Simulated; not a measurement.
System: Ir, space group Fm-3m (No. 225).

Starting cell:
```
CELL_PARAMETERS angstrom
0.00000 1.91970 1.91970
1.91970 0.00000 1.91970
1.91970 1.91970 0.00000
ATOMIC_POSITIONS crystal
Ir 0.00000 0.00000 0.00000
```

Input of one of the runs behind the figure:
```
crystal:
  lattice:
    - [0.0, 1.9260777877, 1.9260777877]
    - [1.9260777877, 0.0, 1.9260777877]
    - [1.9260777877, 1.9260777877, 0.0]
  atoms:
    - { symbol: Ir, position: [0.0, 0.0, 0.0] }
kpoints:
  mp_grid: { grid: [15, 15, 15] }
  band_path:
    path:
      - [0.0, 0.0, 0.0]
      - [0.5, 0.0, 0.5]
      - [0.625, 0.25, 0.625]
      - [0.375, 0.375, 0.75]
      - [0.0, 0.0, 0.0]
      - [0.5, 0.5, 0.5]
      - [0.5, 0.25, 0.75]
      - [0.5, 0.0, 0.5]
    npoints: 5
scf:
  occupations: { method: fermi_dirac, width: 0.05 }
hamiltonian:
  xc: pbesol
  pseudopotentials: { kind: all_electron, lapw: { basis_error: 0.0005 } }
output:
  forces: true
  stress: true
  eigenvalues: true
```

Run as:
```bash
dft run input.yaml --threads 1 --pin off --max-ram 3072MiB --backend cpu --events-out ev --progress --plain --runs-dir out
```

Computed with an electronic-structure code: periodic Kohn-Sham DFT of a crystal at fixed atoms, scaled to the stated factor times the given cell; pressure positive in compression, energy less spherical unpolarised free atoms. Level: PBEsol.

- method: all-electron LAPW
- relativity: scalar
- k mesh: 15×15×15
- occupations: Fermi–Dirac
- smearing width: 0.05 eV
- basis error target: 0.5 (meV/atom)
- nucleus: Gaussian

V(given) is 14.15 Å³/atom.

Describe the result: the energy less free atoms and pressure against V/V(given). The V/V(given) takes the values 0.9400, 0.9405, 0.9800, 1.0000, 1.0100, 1.0200, 1.0400, 1.0600.

A third-order Birch–Murnaghan fit gives V0 = 14.04 Å³/atom, B0 = 386 GPa and B′ = 5.1. The energy less free atoms is −10.1456 eV/atom at V/V(given) 0.9400 and −10.1302 eV/atom at 1.0600; the lowest computed point is at V/V(given) 1.0000 (−10.1977 eV/atom). The pressure falls from 24.1 GPa at V/V(given) 0.9400 to −21.5 GPa at 1.0600, and changes sign near 0.993.

```tsv
V/V(given)	energy less free atoms (eV/atom)	pressure (GPa)
0.9400	-10.1456	24.1
0.9405	-10.1467	23.9
0.9800	-10.1959	5.1
1.0000	-10.1977	-2.8
1.0100	-10.1936	-6.4
1.0200	-10.1864	-9.8
1.0400	-10.1635	-16.0
1.0600	-10.1302	-21.5
```

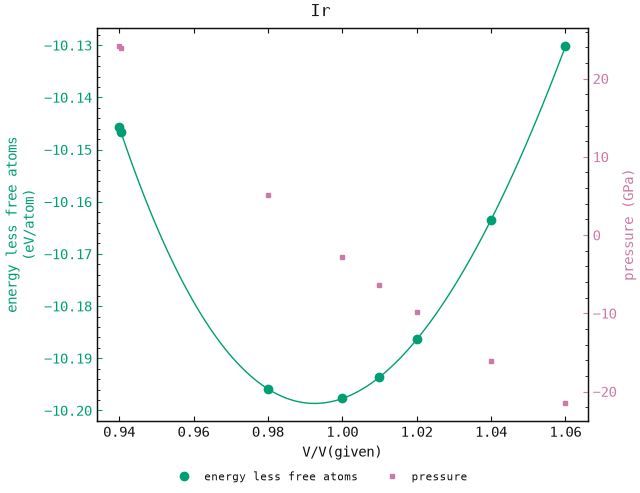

Note: no spin-orbit coupling on heavy atoms.

Cost: 8 timed runs behind this took 11 to 15 s of wall time each (median 13 s), on one thread of Intel Xeon Platinum 8488C (Sapphire Rapids). The hosts were shared, so the times are rough. The program was a development build.
